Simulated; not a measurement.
Structure data:

```yaml
crystal:
  lattice:
    - [6.39552, 0.00000, 0.00000]
    - [0.00000, 6.39552, 0.00000]
    - [0.00000, 0.00000, 6.39552]
  atoms:
    - { symbol: Hg, position: [0.00000, 0.00000, 0.00000] }
    - { symbol: Te, position: [0.25000, 0.25000, 0.75000] }
    - { symbol: Hg, position: [0.00000, 0.50000, 0.50000] }
    - { symbol: Te, position: [0.25000, 0.75000, 0.25000] }
    - { symbol: Hg, position: [0.50000, 0.00000, 0.50000] }
    - { symbol: Te, position: [0.75000, 0.25000, 0.25000] }
    - { symbol: Hg, position: [0.50000, 0.50000, 0.00000] }
    - { symbol: Te, position: [0.75000, 0.75000, 0.75000] }
```

Q: What crystal do these data define?

A: It has the composition HgTe. Space group: F-43m (No. 216). Lattice: face-centred cubic. Structure type: zinc blende (sphalerite type). One cell contains 4 Hg, 4 Te, 8 atoms in all. Each Hg has four Te in a tetrahedral arrangement at 2.77 Å. Te is surrounded by four Hg in a tetrahedral arrangement at 2.77 Å. The bonds build a three-dimensional framework.

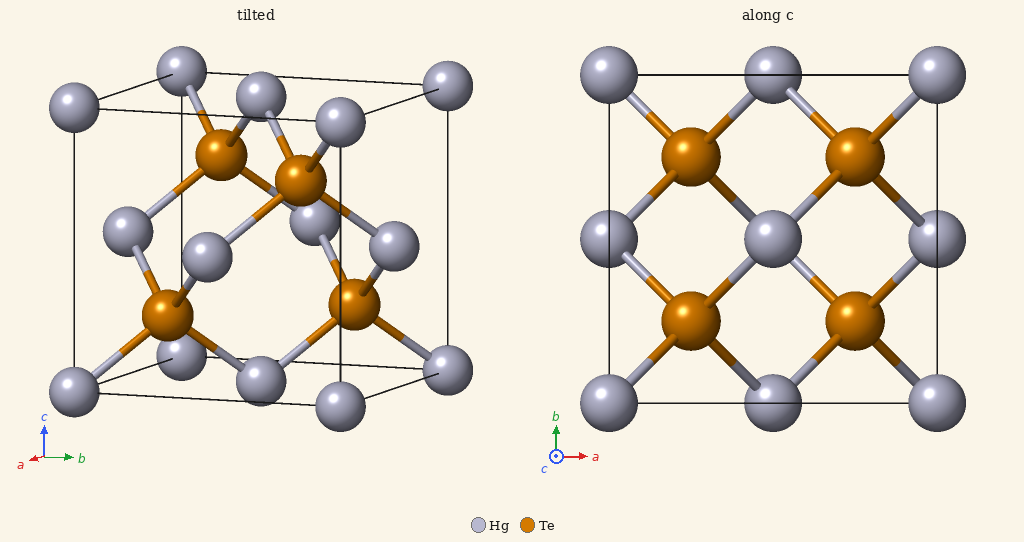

Structure drawing (ball-and-stick), viewed slightly off an axis and along the c axis. The conventional unit cell is outlined; an atom on or near a face, edge or corner is repeated at each equivalent position. Colours: mercury light grey, tellurium orange.

The structure comes from a structure as deposited in the Crystallography Open Database. The cell was then strained or its atoms displaced on purpose. It was run through an electronic-structure code as a DFT input.

At this level of theory the cell isn't at rest (compressed, at 4 GPa), so its distances can differ from those at equilibrium, the more so the softer the solid.

Run time: the r2SCAN single point behind this (2 atoms in its input) took 2.2 s on 4 threads of Arm Neoverse V2, with a peak memory of 0.55 GiB. The command was `dft run input.yaml --threads 4 --pin off --max-ram 5529MiB --backend cpu --events-out ev --progress --plain --runs-dir out`. The host was shared, and the program was a development build.
